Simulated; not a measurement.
# AlGaP2: properties of a relaxed candidate, part 2 of 2

Aim: for this structure of AlGaP2, compute bands, density of states and charges, tighten the relaxation, test it by its phonons and locate the band edges and the effective masses.

DFT PBE, scalar-relativistic, plane waves, PAW.

### 6 Variant: scf.algorithm direct_min, eigensolver.kind davidson

The input, input.yaml:

```yaml
crystal:
  lattice:
    - [3.89607512, 0.0, 0.0]
    - [0.0, 3.89607512, 0.0]
    - [0.0, 0.0, 5.5019998706]
  atoms:
    - { symbol: Al, position: [0.5, 0.5, 0.5] }
    - { symbol: Ga, position: [0.0, 0.0, 0.0] }
    - { symbol: P, position: [0.0, 0.5, 0.2511565113] }
    - { symbol: P, position: [0.5, 0.0, 0.7488434887] }
basis:
  ecutwfc: 420
kpoints:
  mp_grid: { grid: [8, 8, 6] }
hamiltonian:
  xc: pbe
scf:
  occupations: { method: fixed }
  algorithm: direct_min
  eigensolver: { kind: davidson }
output:
  forces: true
  eigenvalues: true
  stress: true
relax:
  adjacent_minimum: "off"
  f_tol: 0.001
  max_steps: 60
  cell: { stress_tol: 0.01 }
```

The run is started by

```console
dft run input.yaml --threads 1 --pin off --max-ram 2560MiB --backend cpu --events-out ev --progress --plain --runs-dir out
```

The program printed:

```text
Warning: RAYON_NUM_THREADS=1 ignored (pool sized by the plan → 1); use --threads N
Engine: dft, x86_64-unknown-linux-gnu
Pseudopotentials: kind: paw
Pseudopotential: Al, paw, valence charge 3, recommended cutoff 420 eV (normal), Al.paw
Pseudopotential: Ga, paw, valence charge 13, recommended cutoff 420 eV (normal), Ga.paw
Pseudopotential: P, paw, valence charge 5, recommended cutoff 420 eV (normal), P.paw
Functional definition: PBE
  parameter kappa = 0.804
  parameter beta = 0.06672455060314922
  exchange = pbe_x(kappa = kappa, mu = beta*pi^2/3)
  correlation = pbe_c(beta = beta)
davidson cushion auto → on  (no smearing: the cushion is to keep the highest requested band from converging to the state above it; pin scf.eigensolver.cushion to override)
Crystal: 4 atoms, lattice volume = 83.517 Å³
Basis set: ecut = 420 eV, 1659 PW (Γ), exchange–correlation on 54×54×80 points (8 copies of the dense FFT grid, shifted against one another)
Bands: 17, of which v1, the nominal top of the filled ones, is band 13 counted from 1 (12 counted from 0)
Symmetry: 8 space group operations
Space group: P-4m2 (ITA 115), of the structure as read, at distance tolerance 4.4e-5 Å
k-points: 60 of 384 (time reversal used)
Non-local potential: Al, projectors of the file, l = 0: 2, l = 1: 2, l = 2: 1
Non-local potential: Ga, projectors of the file, l = 0: 2, l = 1: 2, l = 2: 3, l = 3: 1
Non-local potential: P, projectors of the file, l = 0: 2, l = 1: 2, l = 2: 2
PAW form: soft (Blöchl's): semilocal exchange-correlation on the pseudo side does not see the compensation charge
PAW one-centre angular grid: Al, 110 points (default); XC on 64 Gauss nodes
PAW one-centre angular grid: Ga, 590 points (default); XC on 64 Gauss nodes
PAW one-centre angular grid: P, 110 points (default); XC on 64 Gauss nodes
Initial density: superposition of atomic densities (neutral atoms: chi_scale 0, normalization atom), corrected by the library's trained network
Initial wavefunctions: pseudopotential atomic-orbital guess
Functional: x = pbe(κ = 0.804, μ = 0.2195149727645171), c = pbe(β = 0.06672455060314922)
SCF iter   1: F=—  HF=-5833.989909 eV  |F-HF|=—  |Δ(HF+E_count)|=         —  Δρ=1.50e-3  dr2=2.92e-3  ethr=1.77e-3  ⟨swp⟩=8.9  Hψ=5405  notcnv=0
preconditioner: auto → none  [insulator: Δε(μ)=1.651 eV  Ē_g=12.160 eV  n_scr=14 (ndim 8)  ℏωp=20.7 eV  f_vac=0.000  ε∞_Penn≈3.9]
SCF iter   2: F=—  HF=-5833.991282 eV  |F-HF|=—  |Δ(HF+E_count)|=   1.37e-3  Δρ=7.78e-4  dr2=8.10e-4  ethr=1.12e-5  ⟨swp⟩=4.9  Hψ=3808  notcnv=0  defer=3
iter 3 solved again at ethr=1.13e-7 eV; its pass at ethr=3.12e-6 eV (dr2=2.93e-5 eV) is discarded
SCF iter   3: F=—  HF=-5833.991008 eV  |F-HF|=—  |Δ(HF+E_count)|=   2.74e-4  Δρ=1.51e-4  dr2=3.08e-5  ethr=1.13e-7  ⟨swp⟩=3.7  Hψ=5612  notcnv=0  defer=5
SCF iter   4: F=—  HF=-5833.990996 eV  |F-HF|=—  |Δ(HF+E_count)|=   1.21e-5  Δρ=1.67e-5  dr2=3.95e-7  ethr=1.13e-7  ⟨swp⟩=3.0  Hψ=2516  notcnv=0  defer=1
SCF iter   5: F=-5833.990996 eV  HF=-5833.990996 eV  |F-HF|=2.32e-8  |Δ(HF+E_count)|=   1.07e-9  Δρ=3.20e-6  dr2=1.48e-8  ethr=1.52e-9  ⟨swp⟩=4.4  Hψ=3818  notcnv=0  defer=1
SCF 1 converged in 5 iterations: F = -5833.990996 eV  dr2 = 1.48e-8
  Residual-converged pass: ⟨swp⟩=3.4  Hψ=2544  notcnv=0  max |occ|·‖R‖ = 6.4e-6 eV (tolerance 6.7e-6 eV)  dr2=1.51e-8  dr2_onsite=1.35e-8  max |Δocc| = 0.0e0
relax step   1: F+E_penalty+E_count = -5833.99099565 eV  Δ(F+E_penalty+E_count) = +0.000e0 eV  max|allowed force component| = 1.513e-3 eV/Å  Δτ_max = 0.0000 Å  P = +0.027 GPa  Ω = 83.517 Å³  (5 SCF iters, dr2 threshold 1.00e-7 eV, accepted)
Crystal: 4 atoms, lattice volume = 83.538 Å³
Initial density: handed on by an earlier stage of this run
Initial wavefunctions: those handed on with the density
iter 1 solved again at ethr=1.39e-8 eV; its pass at ethr=1.00e-1 eV (dr2=3.60e-6 eV) is discarded
SCF iter   1: F=—  HF=-5833.990994 eV  |F-HF|=—  |Δ(HF+E_count)|=         —  Δρ=1.55e-5  dr2=3.10e-7  ethr=1.39e-8  ⟨swp⟩=6.2  Hψ=5746  notcnv=0
preconditioner: auto → none  [insulator: Δε(μ)=1.667 eV  Ē_g=12.163 eV  n_scr=14 (ndim 8)  ℏωp=20.7 eV  f_vac=0.000  ε∞_Penn≈3.9]
SCF iter   2: F=—  HF=-5833.990994 eV  |F-HF|=—  |Δ(HF+E_count)|=   2.72e-8  Δρ=8.28e-6  dr2=8.25e-8  ethr=1.19e-9  ⟨swp⟩=4.4  Hψ=3197  notcnv=0  defer=10
iter 3 solved again at ethr=1.22e-11 eV; its pass at ethr=3.17e-10 eV (dr2=3.16e-9 eV) is discarded
SCF iter   3: F=—  HF=-5833.990994 eV  |F-HF|=—  |Δ(HF+E_count)|=   3.33e-8  Δρ=1.43e-6  dr2=3.19e-9  ethr=1.22e-11  ⟨swp⟩=4.1  Hψ=5486  notcnv=0  defer=3
SCF iter   4: F=-5833.990994 eV  HF=-5833.990994 eV  |F-HF|=5.82e-11  |Δ(HF+E_count)|=   1.14e-9  Δρ=2.06e-7  dr2=8.06e-11  ethr=1.22e-11  ⟨swp⟩=3.5  Hψ=2558  notcnv=0
SCF 2 converged in 4 iterations: F = -5833.990994 eV  dr2 = 8.06e-11
  Residual-converged pass: ⟨swp⟩=3.7  Hψ=2726  notcnv=0  max |occ|·‖R‖ = 1.0e-6 eV (tolerance 1.0e-6 eV)  dr2=8.90e-11  dr2_onsite=4.18e-12  max |Δocc| = 0.0e0
relax step   2: F+E_penalty+E_count = -5833.99099370 eV  Δ(F+E_penalty+E_count) = +1.950e-6 eV  max|allowed force component| = 1.063e-4 eV/Å  Δτ_max = 0.0001 Å  P = +0.007 GPa  Ω = 83.538 Å³  energy of the carried Pulay correction = -4.444e-6 eV  (4 SCF iters, dr2 threshold 2.45e-9 eV, accepted)
Initial wavefunctions: pseudopotential atomic-orbital guess (no wavefunctions were taken with the density)
iter 1 solved again at ethr=3.52e-6 eV; its pass at ethr=1.00e-1 eV (dr2=9.15e-4 eV) is discarded
SCF iter   1: F=—  HF=-5833.990995 eV  |F-HF|=—  |Δ(HF+E_count)|=         —  Δρ=1.53e-6  dr2=1.17e-9  ethr=3.52e-6  ⟨swp⟩=9.2  Hψ=9960  notcnv=0
eigensolver tolerance schedule: the retry pair's looser diagonalisation over-reported the residual by 781377.54 of it (diagonalisation noise at an unbounded share of the residual, at the tolerance the schedule requests for it); recorded, not acted on — ethr = c·dr2/N_el stays at c = 1.0e-1
SCF iter   2: F=—  HF=-5833.990995 eV  |F-HF|=—  |Δ(HF+E_count)|=   4.52e-7  Δρ=2.04e-6  dr2=2.66e-9  ethr=4.51e-12  ⟨swp⟩=9.5  Hψ=7374  notcnv=0  defer=111  reapply=2
SCF iter   3: F=—  HF=-5833.990995 eV  |F-HF|=—  |Δ(HF+E_count)|=  1.76e-10  Δρ=1.11e-6  dr2=7.04e-10  ethr=4.51e-12  ⟨swp⟩=4.5  Hψ=3784  notcnv=0  defer=19
iter 4 solved again at ethr=1.00e-12 eV; its pass at ethr=2.71e-12 eV (dr2=2.86e-11 eV) is discarded
SCF iter   4: F=—  HF=-5833.990995 eV  |F-HF|=—  |Δ(HF+E_count)|=  6.68e-10  Δρ=1.95e-7  dr2=3.15e-11  ethr=1.00e-12  ⟨swp⟩=2.1  Hψ=4729  notcnv=0
SCF iter   5: F=—  HF=-5833.990995 eV  |F-HF|=—  |Δ(HF+E_count)|=  1.91e-11  Δρ=1.96e-8  dr2=5.90e-13  ethr=1.00e-12  ⟨swp⟩=2.0  Hψ=2280  notcnv=0
SCF iter   6: F=-5833.990995 eV  HF=-5833.990995 eV  |F-HF|=9.09e-13  |Δ(HF+E_count)|=  9.09e-13  Δρ=5.29e-9  dr2=1.43e-14  ethr=1.00e-12  ⟨swp⟩=2.0  Hψ=2280  notcnv=0
SCF 3 converged in 6 iterations: F = -5833.990995 eV  dr2 = 1.43e-14
  Residual-converged pass: ⟨swp⟩=4.1  Hψ=3517  notcnv=0  max |occ|·‖R‖ = 9.8e-9 eV (tolerance 1.0e-8 eV)  dr2=3.41e-14  dr2_onsite=1.17e-13  max |Δocc| = 0.0e0
relax step   3: F+E_penalty+E_count = -5833.99099548 eV  Δ(F+E_penalty+E_count) = -1.776e-6 eV  max|allowed force component| = 1.044e-4 eV/Å  Δτ_max = 0.0000 Å  P = +0.007 GPa  Ω = 83.538 Å³  stress off target by 7.30e-3 GPa  SCF on the basis re-selected at this cell (its energy is not comparable with the rows above)  (6 SCF iters)
basis re-selected at this cell: Δ(F+E_penalty+E_count) = -1.776e-6 eV, ΔP = +0.000 GPa vs the last step (what re-selecting the basis moved, of the pressure what is left beyond the Pulay correction that the steps carried, after the strain that the cell walked since its last selection, with what the two solves' SCF thresholds leave and, on support functions, any second-order correction that the steps lacked; it is no measure of the basis error at this ecutwfc). This SCF's stress stands 7.30e-3 GPa from its target on what of the cell is left free (relax.cell.stress_tol is 1.00e-2 GPa) and its largest allowed force component is 1.04e-4 eV/Å (relax.f_tol is 1.00e-3 eV/Å): within both
SCF converged after 6 iterations
Stability not checked: this state was not tested for a lower state beside it, because a direct minimisation reached the state, and no test of it is asked (direct_minimisation; see scf.lower_state_search)
Free energy (F): -5833.990995 eV
Harris-Foulkes:  -5833.990995 eV  (|F-HF|=9.09e-13)
Internal energy: -5833.990995 eV  (E = F + TS)
E sigma→0 (E₀):  -5833.990995 eV
Fermi energy:    5.739972 eV
--- Per-component energies (eV) ---
  E_band       = -68.180502
  E_kinetic    = 278.451864
  E_local      = -2599.438772  (includes V_loc(G=0)·N_el)
  E_nonlocal   = 503.440577
  E_hartree    = 1194.189206
  E_xc         = -231.492064
  E_vxc        = -208.005129  (∫ρ·V_xc dr)
  E_paw        = -3595.602547  (= ΣΔE_a)
  E_vpaw       = -431.007358  (= ΣTr[D̂ρ^β])
  E_aug_tail   = -0.000098  (compensation charges beyond the density's cutoff)
  E_ewald      = -1383.539160
  E_smearing   = -0.000000  (= −TS)
  E_closure    = -0.000000  (closes the sum)
  Σ components = -5833.990995   (vs F -5833.990995, Δ=0.00e0)
--- Forces (eV/Å), atoms counted from 1 ---
  atom   1  Al     0.00000000     0.00000000     0.00000000
  atom   2  Ga     0.00000000     0.00000000     0.00000000
  atom   3  P     -0.00000000     0.00000000     0.00010442
  atom   4  P     -0.00000000     0.00000000    -0.00010442
  max |Σ_I F_I| component: 7.29e-17 eV/Å
--- Stress (GPa, compression-positive) ---
        0.007296       0.000000       0.000000
        0.000000       0.007296       0.000000
        0.000000       0.000000       0.005877
  P = ⅓ Tr σ = 0.0068 GPa (0.068 kbar)
--- Band table (eV; the first three rows and the last of 60) ---
  k-point 0: bands = ["-8.5947", "-8.5150", "-8.5150", "-8.4705", "-8.4439", "-6.0712", "-3.5245", "-0.1638", "3.4269", "3.4269", "5.6941", "5.7400", "5.7400", "7.4792", "7.5491", "8.4370", "9.9505"]
  k-point 1: bands = ["-8.5958", "-8.5151", "-8.5151", "-8.4701", "-8.4439", "-5.9659", "-3.8391", "0.2659", "3.5288", "3.5288", "5.0152", "5.4786", "5.4786", "7.4286", "8.0732", "8.9449", "9.6508"]
  k-point 2: bands = ["-8.5978", "-8.5153", "-8.5153", "-8.4693", "-8.4438", "-5.6617", "-4.4703", "1.2303", "3.8229", "3.8250", "3.8250", "4.9157", "4.9157", "7.7029", "8.7625", "8.9664", "9.8475"]
  k-point 59: bands = ["-8.5704", "-8.5704", "-8.4849", "-8.4712", "-8.4473", "-3.4647", "-3.4647", "-0.4236", "0.6468", "2.3949", "2.5969", "2.7483", "2.7483", "10.2310", "10.2310", "10.7077", "11.3388"]
--- Relaxed structure (2 steps of the walk, 2 accepted, 1 SCFs on fresh bases) ---
  F+E_penalty+E_count = -5833.99099548 eV   max|allowed force component| = 1.044e-4 eV/Å   (the final SCF, on the basis selected at the relaxed cell)
  cell:  # Å, volume = 83.5382 Å³
    - [3.8962611326715177, 0.0, 1.373302006654161e-33]
    - [0.0, 3.8962611326715177, 0.0]
    - [1.939363906029079e-33, 0.0, 5.502864686921472]
  atoms:
    - { symbol: Al, position: [0.49999999999999994, 0.49999999999999994, 0.5] }
    - { symbol: Ga, position: [4.943256700828797e-35, 0.0, 2.0590230357872116e-84] }
    - { symbol: P, position: [-9.886513401657593e-35, 0.49999999999999994, 0.251174795249964] }
    - { symbol: P, position: [0.49999999999999994, 0.0, 0.7488252047500359] }
```

Run time: 36 s. Hardware: 1 thread of Intel Xeon Platinum 8488C (Sapphire Rapids), shared host; peak memory 0.55 GiB.

| run | ending | energy change | pressure (GPa) | gap (eV) | force (eV/Å) | cycles | time |
| --- | --- | --- | --- | --- | --- | --- | --- |
| step 5 | converged | 0 | 0.0 | 1.67 | 0.00 | 17 | 22 s |
| variant | converged | 0.0 meV/atom | 0.0 | 1.67 | 0.00 | 15 | 36 s |

The changed solver doesn't alter the result here (within 0.5 meV/atom). Cost: 15 SCF cycles against 17, 36 s against 22 s.

### 7 Phonon dispersion

The input, input.yaml:

```yaml
crystal:
  lattice:
    - [3.8962596134, 0.0, 0.0]
    - [0.0, 3.8962596134, 0.0]
    - [0.0, 0.0, 5.5028672781]
  atoms:
    - { symbol: Al, position: [0.5, 0.5, 0.5] }
    - { symbol: Ga, position: [0.0, 0.0, 0.0] }
    - { symbol: P, position: [0.0, 0.5, 0.2511740898] }
    - { symbol: P, position: [0.5, 0.0, 0.7488259102] }
basis:
  ecutwfc: 420
kpoints:
  mp_grid: { grid: [8, 8, 6] }
hamiltonian:
  xc: pbe
scf:
  occupations: { method: fixed }
output:
  eigenvalues: true
phonons:
  method: dfpt
  dielectric: true
  rigid_motions: translations
  eigenvectors: true
  qmesh: [2, 2, 1]
  temperatures: { t_max: 1000, t_step: 100 }
  qpath:
    path:
      - [[0.0, 0.0, 0.0], [0.0, 0.5, 0.0], [0.5, 0.5, 0.0], [0.0, 0.0, 0.0], [0.0, 0.0, 0.5], [0.0, 0.5, 0.5], [0.5, 0.5, 0.5], [0.0, 0.0, 0.5]]
      - [[0.0, 0.5, 0.0], [0.0, 0.5, 0.5]]
      - [[0.5, 0.5, 0.0], [0.5, 0.5, 0.5]]
    npoints: 8
```

The run is started by

```console
dft run input.yaml --threads 1 --pin off --max-ram 2560MiB --backend cpu --events-out ev --progress --plain --runs-dir out
```

The program printed, shortened:

```text
Warning: phonons: the dynamical matrix that this run interpolates holds no multipole term above the dipole-dipole one, and a site of this crystal is no centre of inversion, so its interpolated transverse optical and acoustic branches and sound speeds can stay off near Gamma, and the [...]
Warning: RAYON_NUM_THREADS=1 ignored (pool sized by the plan → 1); use --threads N
[...]
Pseudopotentials: kind: paw
Pseudopotential: Al, paw, valence charge 3, recommended cutoff 420 eV (normal), Al.paw
Pseudopotential: Ga, paw, valence charge 13, recommended cutoff 420 eV (normal), Ga.paw
Pseudopotential: P, paw, valence charge 5, recommended cutoff 420 eV (normal), P.paw
Functional definition: PBE
[...]
WARN: field response: ε∞ stands inside a basis, on 12×12×10 points; the force constants stand on the 8×8×6 k-mesh, whose period is 10.61 times the interband length at k = (0.0000, 0.0000, 0.0000), direct gap 1.739 eV, under 14: take them and everything formed from them as unconverged, and [...]
  q = [-0.5000, -0.5000, 0.0000] (star 1, 7 solved perturbations in 620 linear systems a pass and spin channel, the states on 100 of 384 k-point pairs; hermiticity 3.47e-7, symmetrization 3.74e-12): 98.42 117.00 117.00 150.09 294.03 294.03 333.00 338.61 354.62 403.86 403.86 403.88
  sum rule: each row above includes the acoustic sum rule's correction from the zone centre's row sums; it moved no ω² by more than (0.94 cm⁻¹)²
  mesh force constants: q→R imaginary residual 1.49e-17; ASR residual 8.693e-5 → 0.000e0 eV/Å²; symmetrization residual 7.105e-15 eV/Å²
  interpolated dispersion: 76 rows × 12 modes
  density of states and harmonic sums: on the 16×16×11 q-mesh, interpolated from the force constants of a 2×2×1 supercell (with the dipole–dipole term)
  largest difference from the sums on the solved wave vectors: F 1.39e-1 eV, S 2.04e-4 and C_V 6.42e-5 eV/K
[...]
```

Run time: 7.1 min. Hardware: 1 thread of Intel Xeon Platinum 8488C (Sapphire Rapids), shared host; peak memory 1.5 GiB.

From phbands.tsv, interpolated from the 2×2×1 mesh, the frequencies at the labelled points (cm⁻¹; i: imaginary):

```
point                                      frequencies
    X   91 126 129 153 221 246 330 330 362 392 415 434
    M   98 117 117 150 294 294 333 339 355 404 404 404
    Z      68 68 98 98 168 193 336 336 383 423 423 453
    R    91 92 125 134 239 284 330 333 346 389 415 431
    A  119 166 166 166 269 269 309 347 353 405 405 405
```

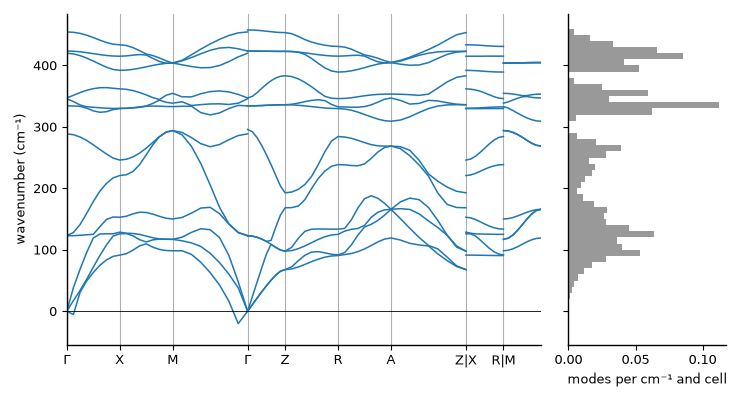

Phonon dispersion and density of states; imaginary frequencies are drawn below zero; the LO field is included.

With imaginary modes the harmonic sums leave part of the spectrum out, so they are not quoted.

### 8 Band edges anywhere in the zone

The input, input.yaml:

```yaml
crystal:
  lattice:
    - [3.89607512, 0.0, 0.0]
    - [0.0, 3.89607512, 0.0]
    - [0.0, 0.0, 5.5019998706]
  atoms:
    - { symbol: Al, position: [0.5, 0.5, 0.5] }
    - { symbol: Ga, position: [0.0, 0.0, 0.0] }
    - { symbol: P, position: [0.0, 0.5, 0.2511565113] }
    - { symbol: P, position: [0.5, 0.0, 0.7488434887] }
basis:
  ecutwfc: 420
kpoints:
  mp_grid: { grid: [8, 8, 6] }
  band_path: { path: [VBM, CBM], npoints: 2 }
hamiltonian:
  xc: pbe
scf:
  occupations: { method: gaussian, width: 0.02 }
output:
  forces: false
  stress: false
  eigenvalues: true
checkpoint:
  read: start.run
  write: ck
  compress: false
  write_wavefunctions: false
  write_every: 100000
```

The run is started by

```console
dft run input.yaml --threads 1 --pin off --max-ram 2560MiB --backend cpu --events-out ev --progress --plain --runs-dir out
```

The program printed, shortened:

```text
[...]
SCF converged after 2 iterations
Free energy (F): -5833.991032 eV
[...]
E sigma→0 (E₀):  -5833.991032 eV
Fermi energy:    6.576644 eV
[...]
--- Band table (eV; the first three rows and the last of 60) ---
  k-point 0: bands = ["-8.5924", "-8.5126", "-8.5126", "-8.4681", "-8.4414", "-6.0701", "-3.5220", "-0.1614", "3.4285", "3.4285", "5.6973", "5.7426", "5.7426", "7.4809", "7.5522", "8.4408", "9.9532"]
[...]
```

It took 16 s on 1 thread of Intel Xeon Platinum 8488C (Sapphire Rapids), shared host; peak memory 0.44 GiB.

start.run is the saved state of the run that this one goes on from.

### 9 Eigenvalues a small step from each edge

Changes to input.yaml since step 8:

```diff
@@ -14,3 +14,2 @@
   mp_grid: { grid: [8, 8, 6] }
-  band_path: { path: [VBM, CBM], npoints: 2 }
 hamiltonian:
@@ -23,2 +22,35 @@
   eigenvalues: true
+  eigenstates:
+    kpoints:
+      - [0.0, 0.0, 0.0]
+      - [0.012401592, 0.0, 0.0]
+      - [-0.012401592, 0.0, 0.0]
+      - [0.0, 0.012401592, 0.0]
+      - [0.0, -0.012401592, 0.0]
+      - [0.0, 0.0, 0.01751341]
+      - [0.0, 0.0, -0.01751341]
+      - [0.00876925, 0.00876925, 0.0]
+      - [-0.00876925, -0.00876925, 0.0]
+      - [0.00876925, 0.0, 0.012383851]
+      - [-0.00876925, 0.0, -0.012383851]
+      - [0.0, 0.00876925, 0.012383851]
+      - [0.0, -0.00876925, -0.012383851]
+      - [0.007160063, 0.007160063, 0.010111372]
+      - [-0.007160063, -0.007160063, -0.010111372]
+      - [0.463542, 0.463542, 0.0]
+      - [0.475943592, 0.463542, 0.0]
+      - [0.451140408, 0.463542, 0.0]
+      - [0.463542, 0.475943592, 0.0]
+      - [0.463542, 0.451140408, 0.0]
+      - [0.463542, 0.463542, 0.01751341]
+      - [0.463542, 0.463542, -0.01751341]
+      - [0.47231125, 0.47231125, 0.0]
+      - [0.45477275, 0.45477275, 0.0]
+      - [0.47231125, 0.463542, 0.012383851]
+      - [0.45477275, 0.463542, -0.012383851]
+      - [0.463542, 0.47231125, 0.012383851]
+      - [0.463542, 0.45477275, -0.012383851]
+      - [0.470702063, 0.470702063, 0.010111372]
+      - [0.456381937, 0.456381937, -0.010111372]
+    e_range: [-3.131835, 3.131835]
 checkpoint:
```

The run is started by

```console
dft run input.yaml --threads 1 --pin off --max-ram 2560MiB --backend cpu --events-out ev --progress --plain --runs-dir out
```

The program printed, shortened:

```text
[...]
NSCF: frozen V_eff on 30 k-points
SCF converged after 2 iterations
Free energy (F): -5833.991032 eV
[...]
E sigma→0 (E₀):  -5833.991032 eV
Fermi energy:    6.576644 eV
[...]
--- Band table (eV; the first three rows and the last of 60) ---
  k-point 0: bands = ["-8.5924", "-8.5126", "-8.5126", "-8.4681", "-8.4414", "-6.0701", "-3.5220", "-0.1614", "3.4285", "3.4285", "5.6973", "5.7426", "5.7426", "7.4809", "7.5522", "8.4408", "9.9532"]
[...]
```

It took 7.4 s on 1 thread of Intel Xeon Platinum 8488C (Sapphire Rapids), shared host; peak memory 0.44 GiB.

The search puts the valence top at k = (0.000, 0.000, 0.000) and the conduction bottom at (0.464, 0.464, 0.000), 1.63 eV apart.

Effective masses from the curvature, by central differences over 0.02 1/Å, in electron masses along Cartesian directions (n/a: flat, of the wrong sign, or not an extremum):

| carrier | band | x | y | z | [110] | [101] | [011] | [111] |
| --- | --- | --- | --- | --- | --- | --- | --- | --- |
| hole | 13 | 3.87 | 3.87 | 0.48 | 0.47 | 0.85 | 0.85 | 0.47 |
| hole | 12 | 0.11 | 0.11 | 0.48 | 0.14 | 0.21 | 0.21 | 0.21 |
| electron | 14 | 0.46 | 0.46 | 0.36 | 0.72 | 0.41 | 0.41 | 0.54 |

Spin-orbit coupling is left out. With atoms this heavy it splits and remixes the bands at the edges, so these masses, of holes above all, would change.

### 10 Results

This closing draws on all 2 parts.

| quantity | value |
| --- | --- |
| gap | 1.63 eV, indirect on the path |
| Bader charges | Al +2.09, Ga +0.84, P -1.47 e |
| highest frequency on the q mesh (Γ without the LO field) | 434 cm⁻¹ |
| gap over the zone | 1.63 eV, indirect |
| valence top, conduction bottom (fractional k) | (0.000, 0.000, 0.000), (0.464, 0.464, 0.000) |
| hole masses | 0.11 to 3.87 m0 along the directions sampled |
| electron masses | 0.36 to 0.72 m0 along the directions sampled |

In words: It has a gap of 1.63 eV, with the valence top at Γ and the conduction bottom between M and Γ on the path. Of the projected weight, the top eV of the valence band is P 3p (80 %), and the lowest eV of the conduction band Al 3p (21 %) and P 3p (21 %). The charge transfer is moderate (2.1 e by Bader), and the ELF peak of 0.95 on the Al–P line shows directed, polar covalent bonding. No mode on the 2×2×1 mesh is imaginary. Between the mesh points the interpolation dips to 20i cm⁻¹, which a finer mesh would have to confirm. The q mesh is coarse, so values between its points are rough. Electron masses come out at 0.36 to 0.72 and hole masses at 0.11 to 3.87 m0. These cover the sampled directions only.
